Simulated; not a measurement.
# Geometry relaxation of NaW4Si8 (part 3 of 3)

Continued. System: NaW4Si8 (slab, 13 atoms in the cell). Method: DFT PBEsol, scalar-relativistic, plane waves, PAW, no spin polarisation; cutoff 420 eV, 7×7×1 k-mesh, Gaussian smearing of 0.1 eV. The structure derives from an entry of the Crystallography Open Database. The input holds or restrains some coordinates. It belongs to a series of runs on one base structure; here: Na put at a bridge Si-W site.

Geometry of the input (Å; fractional positions):
```
4.5290  0.0000  0.0000
-2.2645  3.9079  0.0000
0.0000  0.0000  25.7935
Si 0.1655  0.3310  0.3295
Si 0.8345  0.6690  0.3295
W  0.5000  0.0000  0.3295
Si 0.6655  0.3310  0.4173
Si 0.3345  0.6690  0.4173
W  0.0000  0.0000  0.4173
Si 0.1660  0.3320  0.5057
Si 0.8340  0.6680  0.5057
W  0.5000  0.0000  0.5039
Si 0.6614  0.3229  0.5945
Si 0.3386  0.6771  0.5945
W  0.0000  0.0000  0.5880
Na 0.6693  -0.1614  0.7054
```

## Trajectory as extended XYZ (Å, eV, eV/Å), 11 frames, from step=1 to step=11
```
13
Lattice="4.5290 0.0000 0.0000 -2.2645 3.9079 0.0000 0.0000 0.0000 25.7935" Properties=species:S:1:pos:R:3:forces:R:3 step=1 energy=-47474.08403
Si    0.0000    1.2935    8.5000    0.0013  -0.2601  -0.4339
Si    2.2645    2.6144    8.5000   -0.0013   0.2610  -0.4323
W     2.2645    0.0000    8.5000    0.0020   0.0016   1.9502
Si    2.2645    1.2935   10.7645   -0.0008  -0.1496  -0.4894
Si    0.0000    2.6144   10.7645   -0.0013   0.1580  -0.4877
W     0.0000    0.0000   10.7645   -0.0019  -0.0068  -0.0706
Si    0.0000    1.2975   13.0447   -0.0024   0.0333  -0.0117
Si    2.2645    2.6104   13.0447   -0.0045  -0.0438  -0.0063
W     2.2645    0.0000   12.9967    0.0319  -0.0278  -0.2587
Si    2.2645    1.2617   15.3345    0.0080   0.0909   0.1273
Si    0.0000    2.6461   15.3345   -0.0533  -0.1050   0.0033
W     0.0000    0.0000   15.1669    0.0301   0.0226   0.4357
Na    3.3968   -0.6309   18.1945   -0.0078   0.0257  -0.3258
13
Lattice="4.5290 0.0000 0.0000 -2.2645 3.9079 0.0000 0.0000 0.0000 25.7935" Properties=species:S:1:pos:R:3:forces:R:3 step=2 energy=-47474.10631
Si    0.0000    1.2935    8.5000    0.0011  -0.2639  -0.3965
Si    2.2645    2.6144    8.5000   -0.0014   0.2642  -0.3979
W     2.2645    0.0000    8.5000    0.0048   0.0026   1.8722
Si    2.2645    1.2935   10.7645    0.0015  -0.1097  -0.5096
Si    0.0000    2.6144   10.7645    0.0011   0.1172  -0.5026
W     0.0000    0.0000   10.7645    0.0060  -0.0089  -0.0932
Si    0.0017    1.2951   13.0509    0.0007   0.0145  -0.0037
Si    2.2661    2.6111   13.0553   -0.0056  -0.0077  -0.0016
W     2.2680   -0.0009   12.9782   -0.0160   0.0048   0.1942
Si    2.2587    1.2682   15.3405    0.0212   0.0619   0.1601
Si   -0.0110    2.6445   15.3228    0.0065  -0.0701   0.0568
W    -0.0020    0.0056   15.1986    0.0038  -0.0210  -0.1135
Na    3.3735   -0.6207   18.1450   -0.0237   0.0162  -0.2644
13
Lattice="4.5290 0.0000 0.0000 -2.2645 3.9079 0.0000 0.0000 0.0000 25.7935" Properties=species:S:1:pos:R:3:forces:R:3 step=3 energy=-47474.13564
Si    0.0000    1.2935    8.5000    0.0007  -0.2756  -0.3913
Si    2.2645    2.6144    8.5000   -0.0014   0.2738  -0.3986
W     2.2645    0.0000    8.5000    0.0043   0.0048   1.8756
Si    2.2645    1.2935   10.7645    0.0023  -0.1191  -0.5026
Si    0.0000    2.6144   10.7645    0.0020   0.1283  -0.4875
W     0.0000    0.0000   10.7645    0.0072  -0.0099  -0.0982
Si    0.0020    1.2967   13.0469    0.0033  -0.0047   0.0277
Si    2.2660    2.6081   13.0549   -0.0024   0.0142   0.0171
W     2.2684   -0.0007   12.9817   -0.0080   0.0078   0.1047
Si    2.2607    1.2733   15.3588    0.0343  -0.0009   0.0688
Si   -0.0128    2.6377   15.3183   -0.0175  -0.0325  -0.1412
W     0.0025    0.0072   15.1935   -0.0027  -0.0072  -0.0981
Na    3.2971   -0.6231   17.9668   -0.0222   0.0210   0.0237
13
Lattice="4.5290 0.0000 0.0000 -2.2645 3.9079 0.0000 0.0000 0.0000 25.7935" Properties=species:S:1:pos:R:3:forces:R:3 step=4 energy=-47474.13955
Si    0.0000    1.2935    8.5000    0.0008  -0.2763  -0.3932
Si    2.2645    2.6144    8.5000   -0.0011   0.2727  -0.4028
W     2.2645    0.0000    8.5000    0.0041   0.0062   1.8815
Si    2.2645    1.2935   10.7645    0.0002  -0.1239  -0.5096
Si    0.0000    2.6144   10.7645   -0.0003   0.1330  -0.4840
W     0.0000    0.0000   10.7645   -0.0016  -0.0102  -0.0995
Si   -0.0004    1.2959   13.0447    0.0041  -0.0079   0.0098
Si    2.2635    2.6069   13.0542   -0.0008   0.0117   0.0057
W     2.2659   -0.0002   12.9836   -0.0037   0.0008   0.0316
Si    2.2584    1.2708   15.3660    0.0186  -0.0101   0.0534
Si   -0.0181    2.6327   15.3015    0.0016  -0.0223  -0.0850
W    -0.0013    0.0045   15.1881    0.0058   0.0065  -0.0285
Na    3.2676   -0.5987   17.9568   -0.0276   0.0196   0.0211
13
Lattice="4.5290 0.0000 0.0000 -2.2645 3.9079 0.0000 0.0000 0.0000 25.7935" Properties=species:S:1:pos:R:3:forces:R:3 step=5 energy=-47474.14845
Si    0.0000    1.2935    8.5000    0.0003  -0.2757  -0.3906
Si    2.2645    2.6144    8.5000   -0.0011   0.2691  -0.4051
W     2.2645    0.0000    8.5000    0.0044   0.0071   1.8788
Si    2.2645    1.2935   10.7645    0.0025  -0.1287  -0.5148
Si    0.0000    2.6144   10.7645    0.0015   0.1298  -0.4767
W     0.0000    0.0000   10.7645    0.0060  -0.0159  -0.0932
Si    0.0025    1.2914   13.0428   -0.0043   0.0102  -0.0015
Si    2.2662    2.6052   13.0561   -0.0068  -0.0019  -0.0057
W     2.2676   -0.0009   12.9847    0.0066  -0.0004   0.0075
Si    2.2618    1.2648   15.3802    0.0089   0.0003  -0.0033
Si   -0.0131    2.6221   15.2818    0.0103   0.0017  -0.0366
W     0.0027    0.0005   15.1884   -0.0021  -0.0189   0.0325
Na    3.1123   -0.4728   17.9491   -0.0263   0.0233   0.0086
13
Lattice="4.5290 0.0000 0.0000 -2.2645 3.9079 0.0000 0.0000 0.0000 25.7935" Properties=species:S:1:pos:R:3:forces:R:3 step=6 energy=-47474.15466
Si    0.0000    1.2935    8.5000    0.0000  -0.2738  -0.3862
Si    2.2645    2.6144    8.5000   -0.0009   0.2659  -0.4029
W     2.2645    0.0000    8.5000    0.0034   0.0069   1.8699
Si    2.2645    1.2935   10.7645    0.0034  -0.1313  -0.5221
Si    0.0000    2.6144   10.7645    0.0021   0.1260  -0.4776
W     0.0000    0.0000   10.7645    0.0092  -0.0184  -0.0836
Si    0.0031    1.2890   13.0424   -0.0039   0.0036  -0.0078
Si    2.2668    2.6041   13.0570   -0.0025   0.0005  -0.0059
W     2.2683   -0.0013   12.9848    0.0106  -0.0022   0.0087
Si    2.2648    1.2614   15.3830    0.0005   0.0157  -0.0483
Si   -0.0070    2.6152   15.2683    0.0126   0.0150   0.0374
W     0.0063   -0.0035   15.1921   -0.0110  -0.0196   0.0188
Na    2.9680   -0.3418   17.9443   -0.0235   0.0116  -0.0002
13
Lattice="4.5290 0.0000 0.0000 -2.2645 3.9079 0.0000 0.0000 0.0000 25.7935" Properties=species:S:1:pos:R:3:forces:R:3 step=7 energy=-47474.15964
Si    0.0000    1.2935    8.5000    0.0000  -0.2701  -0.3851
Si    2.2645    2.6144    8.5000   -0.0006   0.2635  -0.4000
W     2.2645    0.0000    8.5000    0.0036   0.0056   1.8626
Si    2.2645    1.2935   10.7645    0.0023  -0.1297  -0.5224
Si    0.0000    2.6144   10.7645    0.0013   0.1302  -0.4841
W     0.0000    0.0000   10.7645    0.0062  -0.0121  -0.0706
Si    0.0019    1.2901   13.0425   -0.0019   0.0052  -0.0051
Si    2.2658    2.6067   13.0566   -0.0002  -0.0016  -0.0141
W     2.2677   -0.0002   12.9858   -0.0068  -0.0009  -0.0085
Si    2.2605    1.2671   15.3674    0.0026   0.0194  -0.0608
Si   -0.0069    2.6178   15.2703    0.0034   0.0139   0.0593
W     0.0023   -0.0014   15.1942    0.0045  -0.0263   0.0341
Na    2.8132   -0.2232   17.9440   -0.0144   0.0031  -0.0054
13
Lattice="4.5290 0.0000 0.0000 -2.2645 3.9079 0.0000 0.0000 0.0000 25.7935" Properties=species:S:1:pos:R:3:forces:R:3 step=8 energy=-47474.16379
Si    0.0000    1.2935    8.5000    0.0000  -0.2649  -0.3854
Si    2.2645    2.6144    8.5000   -0.0003   0.2612  -0.3939
W     2.2645    0.0000    8.5000   -0.0011   0.0025   1.8513
Si    2.2645    1.2935   10.7645   -0.0020  -0.1333  -0.5205
Si    0.0000    2.6144   10.7645   -0.0022   0.1287  -0.4998
W     0.0000    0.0000   10.7645   -0.0080  -0.0098  -0.0544
Si   -0.0027    1.2908   13.0455    0.0060   0.0002  -0.0078
Si    2.2618    2.6091   13.0528    0.0049   0.0005  -0.0107
W     2.2623   -0.0009   12.9866    0.0368  -0.0007  -0.0166
Si    2.2622    1.2733   15.3359    0.0036   0.0011  -0.0162
Si   -0.0028    2.6200   15.2832   -0.0001   0.0074   0.0614
W     0.0039   -0.0032   15.1978   -0.0295   0.0058   0.0060
Na    2.6524   -0.1123   17.9454   -0.0081   0.0013  -0.0134
13
Lattice="4.5290 0.0000 0.0000 -2.2645 3.9079 0.0000 0.0000 0.0000 25.7935" Properties=species:S:1:pos:R:3:forces:R:3 step=9 energy=-47474.16432
Si    0.0000    1.2935    8.5000   -0.0003  -0.2626  -0.3900
Si    2.2645    2.6144    8.5000   -0.0003   0.2623  -0.3908
W     2.2645    0.0000    8.5000    0.0115   0.0005   1.8524
Si    2.2645    1.2935   10.7645    0.0099  -0.1344  -0.5097
Si    0.0000    2.6144   10.7645    0.0100   0.1367  -0.5069
W     0.0000    0.0000   10.7645    0.0365   0.0010  -0.0452
Si    0.0111    1.2946   13.0478   -0.0180   0.0007   0.0097
Si    2.2758    2.6134   13.0488   -0.0198  -0.0024   0.0078
W     2.2781    0.0004   12.9886   -0.1155   0.0000  -0.0530
Si    2.2562    1.2825   15.3115    0.0084  -0.0033  -0.0244
Si   -0.0079    2.6263   15.3054    0.0054   0.0001  -0.0031
W    -0.0049    0.0003   15.1991    0.0740   0.0044   0.0210
Na    2.4928   -0.0018   17.9273   -0.0016  -0.0031   0.0316
13
Lattice="4.5290 0.0000 0.0000 -2.2645 3.9079 0.0000 0.0000 0.0000 25.7935" Properties=species:S:1:pos:R:3:forces:R:3 step=10 energy=-47474.16563
Si    0.0000    1.2935    8.5000   -0.0001  -0.2615  -0.3869
Si    2.2645    2.6144    8.5000    0.0000   0.2625  -0.3849
W     2.2645    0.0000    8.5000    0.0008   0.0001   1.8425
Si    2.2645    1.2935   10.7645   -0.0011  -0.1229  -0.5128
Si    0.0000    2.6144   10.7645   -0.0012   0.1308  -0.5160
W     0.0000    0.0000   10.7645   -0.0048   0.0074  -0.0534
Si   -0.0009    1.2964   13.0500   -0.0043   0.0041   0.0067
Si    2.2636    2.6158   13.0493   -0.0035  -0.0019   0.0073
W     2.2634    0.0013   12.9847    0.0085   0.0035   0.0583
Si    2.2588    1.2852   15.3056    0.0050  -0.0024  -0.0014
Si   -0.0051    2.6302   15.3159   -0.0004   0.0115  -0.0166
W    -0.0023    0.0046   15.2033    0.0026  -0.0306  -0.0255
Na    2.4436    0.0245   17.9511   -0.0014  -0.0007  -0.0173
13
Lattice="4.5290 0.0000 0.0000 -2.2645 3.9079 0.0000 0.0000 0.0000 25.7935" Properties=species:S:1:pos:R:3:forces:R:3 step=11 energy=-47474.16589
Si    0.0000    1.2935    8.5000   -0.0001  -0.2615  -0.3878
Si    2.2645    2.6144    8.5000   -0.0001   0.2615  -0.3873
W     2.2645    0.0000    8.5000    0.0009  -0.0009   1.8461
Si    2.2645    1.2935   10.7645    0.0005  -0.1356  -0.5109
Si    0.0000    2.6144   10.7645    0.0007   0.1265  -0.5139
W     0.0000    0.0000   10.7645    0.0022  -0.0058  -0.0435
Si    0.0004    1.2934   13.0502    0.0011  -0.0065  -0.0050
Si    2.2650    2.6116   13.0487    0.0001   0.0073  -0.0002
W     2.2656   -0.0015   12.9869   -0.0015   0.0017  -0.0117
Si    2.2634    1.2779   15.3051   -0.0018   0.0113   0.0043
Si   -0.0015    2.6254   15.3096    0.0023  -0.0137   0.0024
W     0.0013   -0.0033   15.2008   -0.0031   0.0169   0.0073
Na    2.4314    0.0098   17.9409   -0.0013  -0.0012   0.0002
```

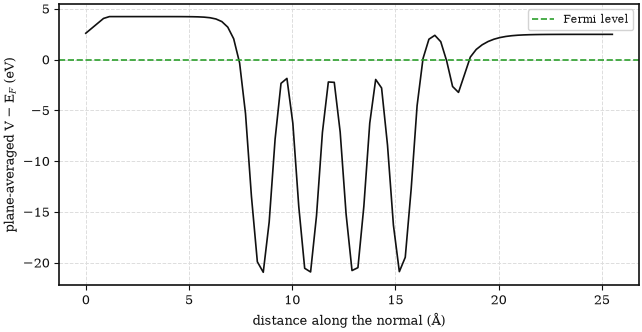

Plane average of the electrostatic potential energy of an electron across the cell, from the Fermi level. The vacuum level lies 2.48 eV above the Fermi level on the upper side and 4.23 eV on the lower.

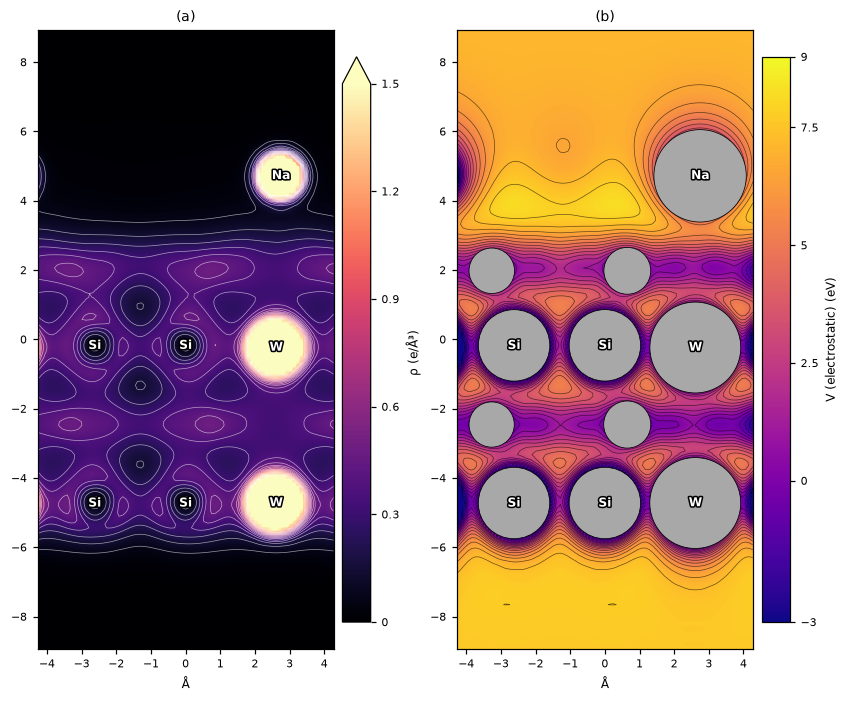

(a) valence electron density; (b) electrostatic potential energy of an electron on the (110) plane of the calculation cell, a cut from vacuum to vacuum. Grey discs, where drawn, cover atomic cores. Atoms in the plane: Si, W and Na. Si–W (2.61 Å): ρ is about 0.42 e/Å³ halfway. Si–Si (2.62 Å): ρ is about 0.33 e/Å³ halfway, a local maximum along the line. The density dies away to nearly zero in the vacuum. The fields are those of the smooth PAW valence density.

## Summary

- outcome: converged under the restraints of the input
- electrons treated: 97
- free energy: −47474.1659 eV
- work function, top face: 2.48 eV
- work function, bottom face: 4.23 eV
- Fermi energy: 4.049 eV
- gap on the k-point mesh: none (metallic)
- final volume: 456.51 Å³
- work function (upper face): 2.48 eV
- largest force (length of the vector) at the end, held atoms and coordinates included: 1.846 eV/Å
- wall time: 12 min
- peak memory: 0.97 GiB

## Notes

Warnings of the run: the exchange-correlation potential is rough where the density is thin. Spin–orbit coupling is left out, which matters for W.

Hardware used: one thread of Intel Xeon Platinum 8488C (Sapphire Rapids). The host was shared with other jobs. The program was a development build.
